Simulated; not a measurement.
# Calculations on ScAs

## 1. Vibrations

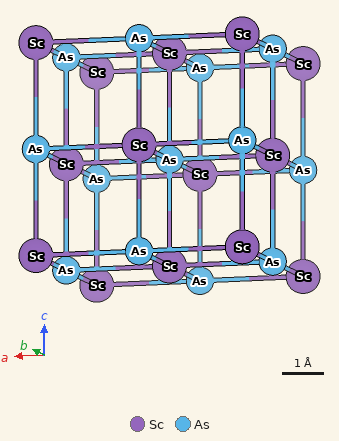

Normal modes of crystalline ScAs at 0.98 times its rest volume, at the zone centre. Style: ball-and-stick. Shown: the conventional cell (4 times the calculation's cell), from a free direction. Lengths and directions refer to the drawn axes.

All numbers below come from DFT LDA, scalar-relativistic, plane waves, PAW. (plane-wave cutoff 420 eV; k-point mesh 14 × 14 × 14; occupations fermi dirac; smearing width 0.15 eV; no spin polarisation)

The frequencies depend somewhat on the k-mesh and the smearing.

### List the optical modes.

The calculation's cell holds 2 atoms, so there are 3 optical modes, in 1 level. The optical modes span T₁u. No level is unstable.

| level | symmetry | frequency (cm⁻¹) | activity |
| --- | --- | --- | --- |
| 1 | T₁u | 268 | infrared-active |

In this calculation the crystal has no gap, so free carriers would screen its infrared response.

The displacement patterns (one member of each degenerate set):

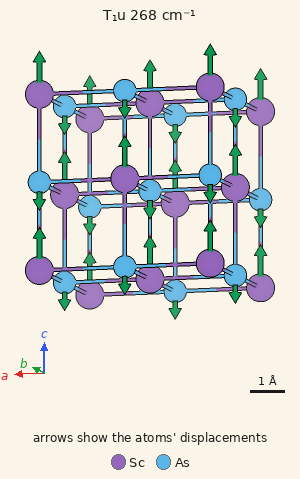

## 2. One mode

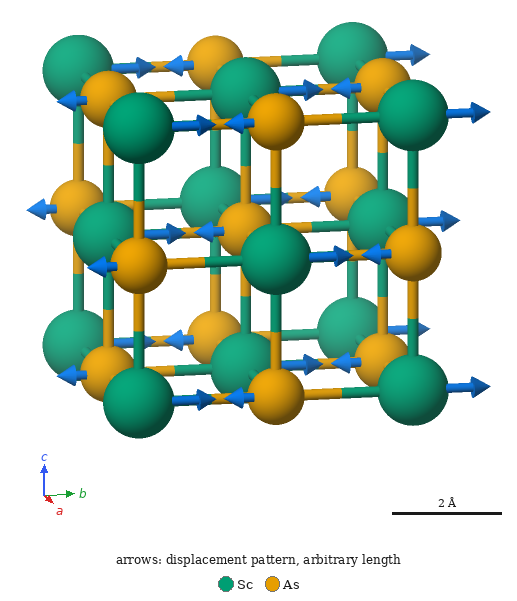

One vibrational mode of solid ScAs relaxed at 11 GPa at the zone centre. The blue arrows are the displacements of the atoms (eigenvector over the root of the mass), of arbitrary overall length and sign. The picture is a ball-and-stick view of the conventional cell (4 times the calculation's cell), seen slightly off an axis. Lengths and directions refer to the drawn axes.

The calculation used DFT LDA, scalar-relativistic, plane waves, PAW. Set-up: plane-wave cutoff 420 eV; k-point mesh 14 × 14 × 14; occupations fermi dirac; smearing width 0.15 eV; target pressure 11 GPa; no spin polarisation.

The frequencies depend somewhat on the k-mesh and the smearing.

Give the symmetry, activity and frequency of this mode.

Answer. This is the T₁u mode (triply degenerate; one member of the set is drawn) at 305 cm⁻¹, the only optical level, infrared-active by symmetry. The Sc sublattice moves against the As sublattice, along b; it stretches short As–Sc bonds (2.60 Å); the kinetic energy is shared as Sc 62 %, As 38 %. In this calculation the crystal has no gap, so free carriers would screen its infrared response.

## 3. One mode

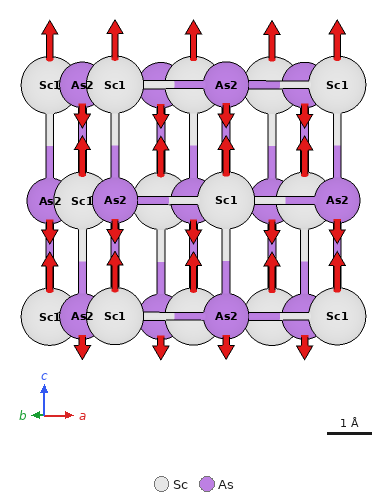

One vibrational mode of a crystal of ScAs relaxed at 5 GPa at the zone centre. The red arrows give the relative displacements of the atoms. The picture is a ball-and-stick view of the conventional cell (4 times the calculation's cell), seen from a free direction. Lengths and directions refer to the drawn axes.

Computed with DFT LDA, scalar-relativistic, plane waves, PAW.

Input file:
```yaml
crystal:
  lattice:
    - [0.0, 2.6361919667, 2.6361919667]
    - [2.6361919667, 0.0, 2.6361919667]
    - [2.6361919667, 2.6361919667, 0.0]
  atoms:
    - { symbol: Sc, position: [0.0, 0.0, 0.0] }
    - { symbol: As, position: [0.5, 0.5, 0.5] }
basis:
  ecutwfc: 420
kpoints:
  mp_grid: { grid: [14, 14, 14] }
hamiltonian:
  xc: lda
scf:
  occupations: { method: fermi_dirac, width: 0.15 }
output:
  eigenvalues: true
phonons:
  method: dfpt
  eigenvectors: true
```

Command:
```bash
dft run input.yaml --threads 1 --pin off --max-ram 1228MiB --backend cpu --events-out ev --progress --plain --runs-dir out
```

The frequencies depend somewhat on the k-mesh and the smearing.

Describe the mode and give its frequency.

Answer. This is the T₁u mode (triply degenerate; one member of the set is drawn) at 281 cm⁻¹, the only optical level, infrared-active by symmetry. The Sc sublattice moves against the As sublattice, along c; it stretches short As–Sc bonds (2.64 Å); the kinetic energy is shared as Sc 62 %, As 38 %. In this calculation the crystal has no gap, so free carriers would screen its infrared response.

## 4. Softest mode

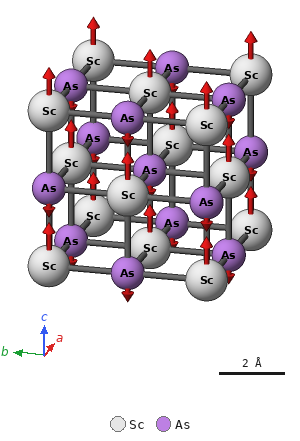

The lowest optical mode of a crystal of ScAs relaxed at 22 GPa, space group Fm-3m (No. 225), at the zone centre. The red arrows are the displacements of the atoms (eigenvector over the root of the mass), of arbitrary overall length and sign. A ball-and-stick model of the conventional cell (4 times the calculation's cell), seen from a free direction. Lengths and directions refer to the drawn axes.

All numbers below come from DFT LDA, scalar-relativistic, plane waves, PAW. (plane-wave cutoff 420 eV; k-point mesh 14 × 14 × 14; occupations fermi dirac; smearing width 0.15 eV; target pressure 22 GPa; no spin polarisation)

The frequencies depend somewhat on the k-mesh and the smearing.

Is this crystal at a minimum with respect to the drawn distortion?

Answer. Yes: this softest mode has a real frequency, and so have all others here. That speaks for this wave vector alone: the rest of the zone isn't judged here. This is the T₁u mode (triply degenerate; one member of the set is drawn) at 340 cm⁻¹, the only optical level, infrared-active by symmetry. The Sc sublattice moves against the As sublattice, along c; it stretches short As–Sc bonds (2.54 Å); the kinetic energy is shared as Sc 62 %, As 38 %. In this calculation the crystal has no gap, so free carriers would screen its infrared response.

Timing: 4 timed runs behind this (LDA phonon) needed 74 s to 1.8 min of wall time each, on one thread (processor not recorded). The program was a development build.
